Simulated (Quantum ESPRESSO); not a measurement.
**Fields calculation of KCl (part 1 of 2)**

- system: KCl (2 atoms in the cell)
- method: Kohn-Sham DFT of a periodic cell, RPBE with D3, GBRV 1.5 LDA, no spin polarisation (Quantum ESPRESSO 7.5)

The structure derives from an entry of the Crystallography Open Database.

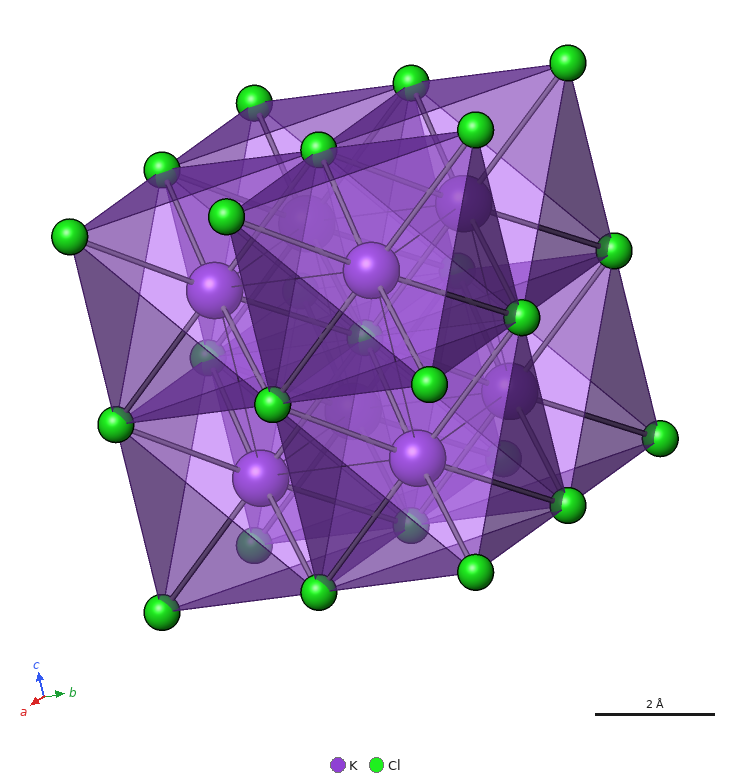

**Figure 1.** The input geometry (polyhedral view of the cell of the calculation, seen slightly off an axis; polyhedra are completed across the faces of the cell). An atom can appear more than once, as a periodic image.

Summary:

```tsv
quantity	value
outcome	converged
space group (tolerance 0.01 Å)	Cm (8)
electrons treated	16
free energy	−1238.0714 eV
Fermi energy	3.555 eV
gap on the k-point mesh	5.54 eV
pressure	1.78 GPa
largest force (length of the vector)	0.122 eV/Å
hardware	1 thread of Intel Xeon (Sapphire Rapids), 16 GiB of memory available, shared host
wall time	3.1 min
peak memory	0.29 GiB
```

Remarks:

Settings noted for this run: mixing_ndim set to 12; diagonalization set to cg. Further notes kept with the run: potentials made for another functional. Notes on the run: negative rho. Points of doubt noted for this run: potentials made for another functional.

Input file:
```
&CONTROL
  calculation = 'scf'
  prefix = 'pwscf'
  outdir = './tmp'
  pseudo_dir = './pseudo'
  tprnfor = .true.
  tstress = .true.
  disk_io = 'low'
/
&SYSTEM
  ibrav = 0
  nat = 2
  ntyp = 2
  ecutwfc = 45
  ecutrho = 360
  nbnd = 14
  input_dft = 'rpbe'
  occupations = 'smearing'
  smearing = 'gaussian'
  degauss = 0.00734986
  vdw_corr = 'grimme-d3'
  dftd3_version = 3
/
&ELECTRONS
  conv_thr = 4d-10
  electron_maxstep = 120
  mixing_beta = 0.5
  mixing_ndim = 12
  diagonalization = 'cg'
/
ATOMIC_SPECIES
K     39.0983 k_lda_v1.4.uspp.F.UPF
Cl    35.4500 cl_lda_v1.4.uspp.F.UPF
CELL_PARAMETERS angstrom
   0.0000000000    3.1561000000    3.1561000000
   3.1561000000    0.0000000000    3.1561000000
   3.1561000000    3.1561000000    0.0000000000
ATOMIC_POSITIONS crystal
K      0.0067684900    0.9936486600    0.9946246000
Cl     0.4932315100    0.5063513400    0.5053754000
K_POINTS automatic
7 7 7 0 0 0
```

File pp_density.in:
```
&INPUTPP
  prefix = 'pwscf'
  outdir = './tmp'
  filplot = 'density.dat'
  plot_num = 0
/
&PLOT
  nfile = 1
  filepp(1) = 'density.dat'
  iflag = 3
  output_format = 6
  fileout = 'density.cube'
/
```

File pp_potential.in:
```
&INPUTPP
  prefix = 'pwscf'
  outdir = './tmp'
  filplot = 'potential.dat'
  plot_num = 11
/
&PLOT
  nfile = 1
  filepp(1) = 'potential.dat'
  iflag = 3
  output_format = 6
  fileout = 'potential.cube'
/
```

File pp_potential_ks.in:
```
&INPUTPP
  prefix = 'pwscf'
  outdir = './tmp'
  filplot = 'potential_ks.dat'
  plot_num = 1
/
&PLOT
  nfile = 1
  filepp(1) = 'potential_ks.dat'
  iflag = 3
  output_format = 6
  fileout = 'potential_ks.cube'
/
```

Run as:
```bash
OMP_NUM_THREADS=1 pw.x -in pw.in > pw.out
OMP_NUM_THREADS=1 pp.x -in pp_density.in > pp_density.out
OMP_NUM_THREADS=1 pp.x -in pp_potential.in > pp_potential.out
OMP_NUM_THREADS=1 pp.x -in pp_potential_ks.in > pp_potential_ks.out
```

Output:
```
This program is part of the open-source Quantum ESPRESSO suite
     for quantum simulation of materials; please cite
         "P. Giannozzi et al., J. Phys.:Condens. Matter 21 395502 (2009);
         "P. Giannozzi et al., J. Phys.:Condens. Matter 29 465901 (2017);
         "P. Giannozzi et al., J. Chem. Phys. 152 154105 (2020);
          URL
     in publications or presentations arising from this work. More details at

     IMPORTANT: XC functional enforced from input :
     Exchange-correlation= RPBE
                           (   1   4  44   4   0   0   0)
     Any further DFT definition will be discarded
     Please, verify this is what you really want

     G-vector sticks info
     --------------------
     sticks:   dense  smooth     PW     G-vecs:    dense   smooth      PW
     Sum        1765     877    265                48869    17261    2837

     Using Slab Decomposition

     bravais-lattice index     =            0
     lattice parameter (alat)  =       8.4346  a.u.
     unit-cell volume          =     424.3057 (a.u.)^3
     number of atoms/cell      =            2
     number of atomic types    =            2
     number of electrons       =        16.00
     number of Kohn-Sham states=           14
     kinetic-energy cutoff     =      45.0000  Ry
     charge density cutoff     =     360.0000  Ry
     scf convergence threshold =      4.0E-10
     mixing beta               =       0.5000
     number of iterations used =           12  plain     mixing
     Exchange-correlation= RPBE
                           (   1   4  44   4   0   0   0)

     celldm(1)=   8.434602  celldm(2)=   0.000000  celldm(3)=   0.000000
     celldm(4)=   0.000000  celldm(5)=   0.000000  celldm(6)=   0.000000

     crystal axes: (cart. coord. in units of alat)
               a(1) = (   0.000000   0.707107   0.707107 )
               a(2) = (   0.707107   0.000000   0.707107 )
               a(3) = (   0.707107   0.707107   0.000000 )

     reciprocal axes: (cart. coord. in units 2 pi/alat)
               b(1) = ( -0.707107  0.707107  0.707107 )
               b(2) = (  0.707107 -0.707107  0.707107 )
               b(3) = (  0.707107  0.707107 -0.707107 )

     PseudoPot. # 1 for K  read from file:
     k_lda_v1.4.uspp.F.UPF
     Pseudo is Ultrasoft + core correction, Zval =  9.0
     Generated by new atomic code, or converted to UPF format
     Using radial grid of  841 points,  6 beta functions with:
                l(1) =   0
                l(2) =   0
                l(3) =   1
                l(4) =   1
                l(5) =   2
                l(6) =   2
     Q(r) pseudized with  6 coefficients,  rinner =    1.500   1.500   1.500
                                                       1.500   1.500

     PseudoPot. # 2 for Cl read from file:
     cl_lda_v1.4.uspp.F.UPF
     Pseudo is Ultrasoft + core correction, Zval =  7.0
     Generated by new atomic code, or converted to UPF format
     Using radial grid of  909 points,  6 beta functions with:
                l(1) =   0
                l(2) =   0
                l(3) =   1
                l(4) =   1
                l(5) =   2
                l(6) =   2
     Q(r) pseudized with  8 coefficients,  rinner =    1.300   1.300   1.300
                                                       1.300   1.300

     atomic species   valence    mass     pseudopotential
     K                 9.00    39.09830     K ( 1.00)
     Cl                7.00    35.45000     Cl( 1.00)

     No symmetry found

   Cartesian axes

     site n.     atom                  positions (alat units)
         1        K      tau(   1) = (   1.4059215   0.7080918   0.7074018  )
         2        Cl     tau(   2) = (   0.7153988   0.7061217   0.7068118  )

     --------------------------------------------
     DFT-D3 Dispersion Correction (3-body terms):
     --------------------------------------------
       Reference C6 values for interpolation:

         atom   Coordination number   C6
         Cl         0.000           184.69
         Cl         0.997           180.80
         K          0.000          9967.00
         K          0.977           676.04

       Values used:

         atom   Coordination number  R0_AB[au]  C6      C8
         K         14.131            4.007    676.04 129074.98
         Cl         5.647            2.933    180.80   7543.49

         Molecular C6 ( Ry / a.u.^6 ) =      1491.77

     number of k points=   172  Gaussian smearing, width (Ry)=  0.0073

     Number of k-points >= 100: set verbosity='high' to print them.

     Dense  grid:    48869 G-vectors     FFT dimensions: (  54,  54,  54)

     Smooth grid:    17261 G-vectors     FFT dimensions: (  40,  40,  40)

     Initial potential from superposition of free atoms

     starting charge      15.4972, renormalised to      16.0000

     negative rho (up, down):  1.520E-02 0.000E+00
     Starting wfcs are   12 randomized atomic wfcs +    2 random wfcs

     Self-consistent Calculation

     iteration #  1     ecut=    45.00 Ry     beta= 0.50
     CG style diagonalization
     ethr =  1.00E-02,  avg # of iterations =  3.6

     Threshold (ethr) on eigenvalues was too large:
     Diagonalizing with lowered threshold

     CG style diagonalization
     c_bands:  1 eigenvalues not converged
     ethr =  7.52E-04,  avg # of iterations =  3.7

     negative rho (up, down):  1.522E-02 0.000E+00

     total energy              =     -90.94937950 Ry
     estimated scf accuracy    <       0.11688447 Ry

     iteration #  2     ecut=    45.00 Ry     beta= 0.50
     CG style diagonalization
     ethr =  7.31E-04,  avg # of iterations =  4.2

     negative rho (up, down):  1.463E-02 0.000E+00

     total energy              =     -90.98501346 Ry
     estimated scf accuracy    <       0.00629906 Ry

     iteration #  3     ecut=    45.00 Ry     beta= 0.50
     CG style diagonalization
     c_bands:  1 eigenvalues not converged
     c_bands:  1 eigenvalues not converged
     c_bands:  1 eigenvalues not converged
     c_bands:  1 eigenvalues not converged
     c_bands:  1 eigenvalues not converged
     c_bands:  1 eigenvalues not converged
     c_bands:  1 eigenvalues not converged
     c_bands:  1 eigenvalues not converged
     c_bands:  1 eigenvalues not converged
     c_bands:  1 eigenvalues not converged
     c_bands:  2 eigenvalues not converged
     c_bands:  3 eigenvalues not converged
     c_bands:  1 eigenvalues not converged
     c_bands:  1 eigenvalues not converged
     c_bands:  1 eigenvalues not converged
     c_bands:  1 eigenvalues not converged
     c_bands:  1 eigenvalues not converged
     c_bands:  1 eigenvalues not converged
     c_bands:  1 eigenvalues not converged
     c_bands:  1 eigenvalues not converged
     c_bands:  1 eigenvalues not converged
     c_bands:  2 eigenvalues not converged
     c_bands:  1 eigenvalues not converged
     c_bands:  1 eigenvalues not converged
     c_bands:  2 eigenvalues not converged
     c_bands:  1 eigenvalues not converged
     c_bands:  1 eigenvalues not converged
     c_bands:  1 eigenvalues not converged
     c_bands:  1 eigenvalues not converged
     c_bands:  2 eigenvalues not converged
     c_bands:  1 eigenvalues not converged
     c_bands:  1 eigenvalues not converged
     c_bands:  2 eigenvalues not converged
     c_bands:  1 eigenvalues not converged
     c_bands:  1 eigenvalues not converged
     c_bands:  1 eigenvalues not converged
     c_bands:  2 eigenvalues not converged
     c_bands:  1 eigenvalues not converged
     c_bands:  1 eigenvalues not converged
     c_bands:  1 eigenvalues not converged
     c_bands:  1 eigenvalues not converged
     ethr =  3.94E-05,  avg # of iterations =  7.2

     negative rho (up, down):  1.338E-02 0.000E+00

     total energy              =     -90.99480425 Ry
     estimated scf accuracy    <       0.00592228 Ry

     iteration #  4     ecut=    45.00 Ry     beta= 0.50
     CG style diagonalization
     c_bands:  1 eigenvalues not converged
     c_bands:  1 eigenvalues not converged
     c_bands:  1 eigenvalues not converged
     c_bands:  1 eigenvalues not converged
     c_bands:  1 eigenvalues not converged
     c_bands:  1 eigenvalues not converged
     c_bands:  1 eigenvalues not converged
     ethr =  3.70E-05,  avg # of iterations =  4.6

     negative rho (up, down):  1.365E-02 0.000E+00

     total energy              =     -90.99546237 Ry
     estimated scf accuracy    <       0.00283748 Ry
```
